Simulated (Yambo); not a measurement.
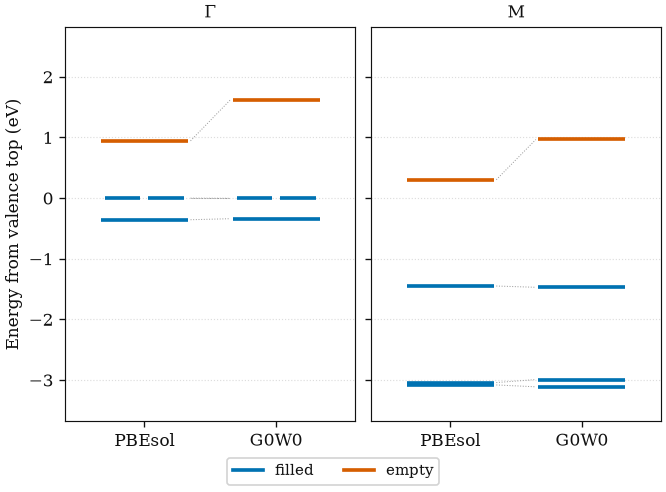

Levels at Γ and M in PBEsol and in G0W0, each set counted from its own valence top. Only the states that were corrected are drawn, so degenerate partners can be missing.

System: hexagonal-diamond (lonsdaleite-type) Si, space group P6_3/mmc (No. 194), 4 atoms in the cell; a = 3.831 Å, c = 6.333 Å (hexagonal axes). Starting point: PBEsol, PseudoDojo 0.4.1 SR PBEsol standard, no spin polarisation, no spin-orbit coupling, 6×6×4 k mesh, 490 eV cutoff, fixed occupations (Yambo 5.3.0). Many-body step: G0W0 with frequency dependence of W plasmon pole, bands in the response 158, bands in the self-energy 158, cutoff of the response matrix 8 Ry and cutoff of exchange and Vxc 36 Ry.

Q: By how much does the gap open?

A: Over the k points that were corrected, the smallest gap goes from 0.30 eV in PBEsol (Γ to M) to 0.97 eV in G0W0 (Γ to M), a change of +0.67 eV.

Q: Is the correction a rigid shift of the empty levels?

A: Counted from the valence top, the lowest empty level moves by +0.68 eV at Γ and +0.67 eV at M: a spread of 0.01 eV on a mean of 0.68 eV, so one scissor shift describes this level well. Only one empty level a point was corrected, so a higher one could drop under them.

Q: What are the quasiparticle weights at the band edges?

A: The quasiparticle weight (renormalisation factor) lies between 0.76 and 0.78 for the top filled and first empty levels.

| k point | PBEsol direct gap (eV) | G0W0 direct gap (eV) |
| --- | --- | --- |
| Γ | 0.94 | 1.62 |
| M | 1.75 | 2.44 |

The k mesh is thin for GW. This isn't the form of Si at room conditions, which is diamond. Bands, cutoffs and mesh are finite, so these values aren't at the basis limit.

The Yambo run behind this (4 atoms in its input) took 26 min of wall time on one thread of AMD EPYC 7R43 (Zen 3). The host was shared with other jobs, which can slow a run. The ground-state run before it isn't counted.
